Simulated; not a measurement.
NbAs₂: several calculations on one system

**1. Relaxation**

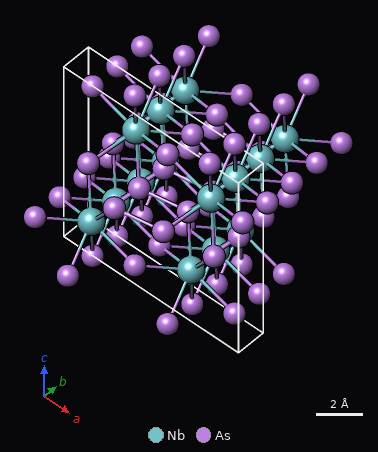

This is the input geometry for a relaxation of crystalline NbAs₂ (set up in C2/m). A ball-and-stick model of the conventional cell (2 times the calculation's cell), repeated 1 × 3 × 1 with one cell outlined, seen slightly off an axis. Lengths and directions refer to the drawn axes.

Theory: DFT PBE, scalar-relativistic, plane waves, PAW.

Input file:
```yaml
crystal:
  lattice:
    - [4.684, -1.698, 0.0]
    - [4.684, 1.698, 0.0]
    - [-3.83093, 0.0, 6.79326]
  atoms:
    - { symbol: Nb, position: [0.1574, 0.1574, 0.1965] }
    - { symbol: Nb, position: [0.8426, 0.8426, 0.8035] }
    - { symbol: As, position: [0.4059, 0.4059, 0.1084] }
    - { symbol: As, position: [0.5941, 0.5941, 0.8916] }
    - { symbol: As, position: [0.86, 0.86, 0.472] }
    - { symbol: As, position: [0.14, 0.14, 0.528] }
basis:
  ecutwfc: 420
kpoints:
  mp_grid: { grid: [12, 12, 6] }
hamiltonian:
  xc: pbe
scf:
  occupations: { method: gaussian, width: 0.1 }
output:
  forces: true
  stress: true
  eigenvalues: true
  write_density: true
  write_potential: true
  elf: true
  volumetric_format: npy
relax:
  adjacent_minimum: "off"
  f_tol: 0.005
  max_steps: 80
  cell: { stress_tol: 0.05 }
```

Launched with:
```bash
dft run input.yaml --threads 2 --pin off --max-ram 5120MiB --backend cpu --events-out ev --progress --plain --runs-dir out
```

Question: What does the optimiser find from here?

Answer: Over 3 accepted moves (5 points after the start) the energy falls by 3.5 meV per atom. Largest force component: 0.13 eV/Å at the start, 0.0024 eV/Å at the end. Pressure: 2.69 GPa at the start and 0.00 GPa at the end. The line search rejected the trial step at point 1 of the run, counted from 0. The SCF was repeated once at an unchanged geometry on a basis and grid sized afresh for the cell, which shifted the energy by 0.1 meV per atom at most. The largest moves relative to the cell, 0.012 Å, are those of As5 and As6. As5 goes along [−3 0 −1]. By element the largest moves are As 0.012 Å, Nb 0.005 Å. The volume changes by +2.1 %, with a 9.368 → 9.435 Å (+0.7 %), b 3.396 → 3.411 Å (+0.4 %), c 7.799 → 7.868 Å (+0.9 %). Near-neighbour distances that change, for instance: As5–As6 2.438 → 2.479 Å, Nb1–As3 2.732 → 2.755 Å, Nb1–As6 2.669 → 2.692 Å, Nb1–As3 (another image) 2.705 → 2.721 Å. The space group stays C2/m (No. 12).

After the run, drawn alike:

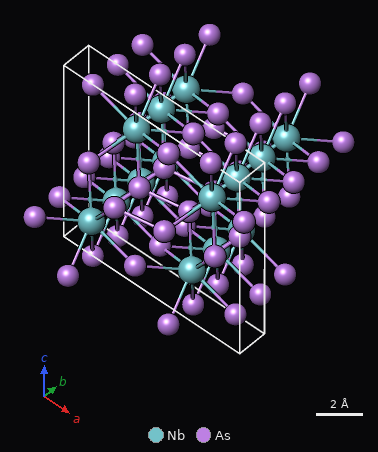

**2. Relaxation**

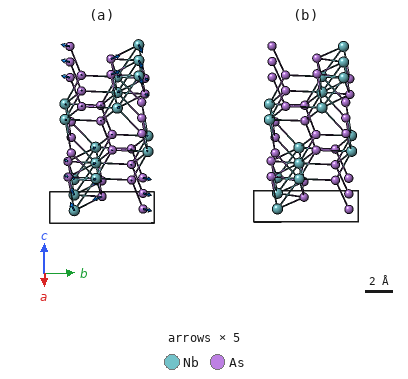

The structure of a slab of composition NbAs2 (cut from the C2/m phase) before (left) and after (right) a relaxation, at one scale. The blue arrows give the displacements, magnified 5 times.

Style: ball-and-stick. Shown: the 2 × 1 repeat of the cell, outlined in the plane, without the vacuum (origin shifted), from a free direction.

Case: (1 0 0) slab, atoms relaxed. The slab is the (1 0 0) face of NbAs2.

Level of theory: DFT PBE, scalar-relativistic, plane waves, PAW.

Input file:
```yaml
crystal:
  lattice:
    - [3.4105066157, 0.0, 0.0]
    - [0.0, 7.8677764759, 0.0]
    - [0.0, 0.0, 25.7979737639]
  atoms:
    - { symbol: Nb, position: [0.5, 0.6021511323, 0.2907205065] }
    - { symbol: As, position: [0.5, 0.2603909025, 0.2956315083] }
    - { symbol: As, position: [0.0, 0.8682795272, 0.3104853333] }
    - { symbol: As, position: [0.0, 0.5430021302, 0.3709007114] }
    - { symbol: As, position: [0.5, 0.1508907549, 0.3857545364] }
    - { symbol: Nb, position: [0.5, 0.8091305251, 0.3906655382] }
    - { symbol: Nb, position: [0.0, 0.307791961, 0.4500274842] }
    - { symbol: As, position: [0.0, 0.9660317312, 0.4549384859] }
    - { symbol: As, position: [0.5, 0.5739203559, 0.4697923109] }
    - { symbol: As, position: [0.5, 0.2486429589, 0.5302076891] }
    - { symbol: As, position: [0.0, 0.8565315836, 0.5450615141] }
    - { symbol: Nb, position: [0.0, 0.5147713539, 0.5499725158] }
    - { symbol: Nb, position: [0.5, 0.0134327897, 0.6093344618] }
    - { symbol: As, position: [0.5, 0.6716725599, 0.6142454636] }
    - { symbol: As, position: [0.0, 0.2795611846, 0.6290992886] }
    - { symbol: As, position: [0.0, 0.9542837876, 0.6895146667] }
    - { symbol: As, position: [0.5, 0.5621724123, 0.7043684917] }
    - { symbol: Nb, position: [0.5, 0.2204121826, 0.7092794935] }
basis:
  ecutwfc: 420
kpoints:
  mp_grid: { grid: [10, 5, 1] }
hamiltonian:
  xc: pbe
scf:
  occupations: { method: gaussian, width: 0.1 }
output:
  forces: true
  eigenvalues: true
  write_density: true
  write_potential: true
  elf: true
  volumetric_format: npy
relax:
  adjacent_minimum: "off"
  f_tol: 0.02
  max_steps: 60
efield:
  axis: 3
  dipole_correction: true
  ramp_width: 0.04
```

Command:
```bash
dft run input.yaml --threads 2 --pin off --max-ram 5120MiB --backend cpu --events-out ev --progress --plain --runs-dir out
```

> Summarise the run.

After 5 accepted moves (6 points after the start) the energy has fallen by 0.615 eV per cell of the calculation. The largest force component goes from 1.5 to 0.0043 eV/Å. The line search rejected the trial step at point 4 of the run, counted from 0. The largest moves relative to the layer's centre, 0.16 Å, are those of As3 and As16. As3 goes at 68° to the normal (−c side). Largest moves by element: As 0.16 Å, Nb 0.15 Å. The lattice vectors keep their values. Among the contacts that change: As17–Nb18 2.692 → 2.487 Å, Nb13–Nb18 3.050 → 2.911 Å, As16–Nb18 2.748 → 2.654 Å, As15–Nb18 2.721 → 2.645 Å. Bond angles that change, for instance: As2–Nb1–Nb6 119.6° → 125.3°, As3–Nb1–As4 112.2° → 117.4°, Nb1–As3–Nb1 76.7° → 80.0°.

**3. A change**

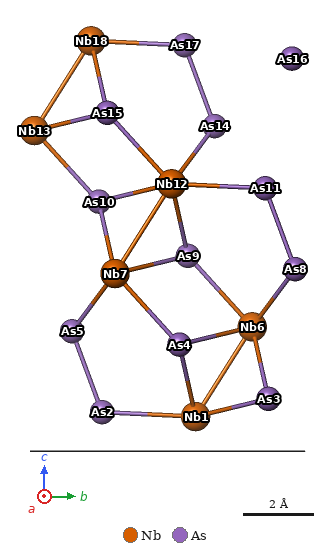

The starting point is a (1 0 0) slab of NbAs$_{2}$ as cut from the relaxed bulk. Style: ball-and-stick. Shown: the 2 × 1 repeat of the cell, outlined in the plane, without the vacuum, along the a axis.

Theory: DFT PBE, scalar-relativistic, plane waves, PAW. Set-up: plane-wave cutoff 420 eV; occupations gaussian; smearing width 0.1 eV; no spin polarisation. The k-mesh is chosen for each cell (10×5×9, 10×5×1).

Change: The atoms of the slab are relaxed at the bulk's in-plane cell.

Input file:

The input is the one shown above.

### What does the calculation give for the changed structure?

The surface energy (mean of the two faces) falls from 1.92 to 1.73 J/m². The top spacing, between the NbAs and As planes, goes from 0.45 to 0.33 Å (−25.2 %), the bottom one (NbAs to As) from 0.45 to 0.33 Å (−25.2 %). The top plane rumples by 0.05 Å. The cell stays as it was. The largest moves relative to the layer's centre, 0.16 Å, are those of As3 and As16. As3 goes at 68° to the normal (−c side). Largest moves by element: As 0.16 Å, Nb 0.15 Å. Near-neighbour distances before and after: As–Nb 2.692 → 2.487 to 2.736 Å, Nb–Nb 3.050 → 2.911 to 3.041 Å, As–Nb 2.750 → 2.654 to 2.760 Å, As–Nb 2.721 → 2.645 to 2.729 Å.

Drawn alike, the variant:

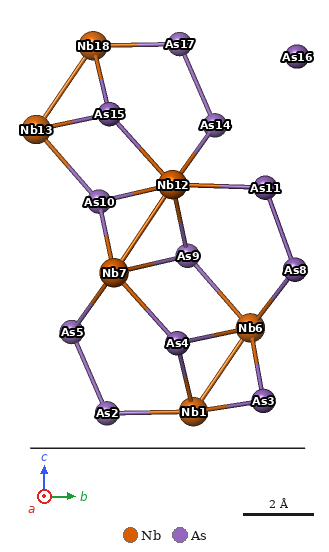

Wall-clock times, where recorded: PBE single point (2 runs, 6 to 18 atoms), 34 s to 3.6 min each; PBE relaxation (18 atoms), 19 min. They ran on 2 threads of Arm Neoverse V2. Each time covers all that its run computed. The hosts were shared, so the times are rough. The program was a development build.
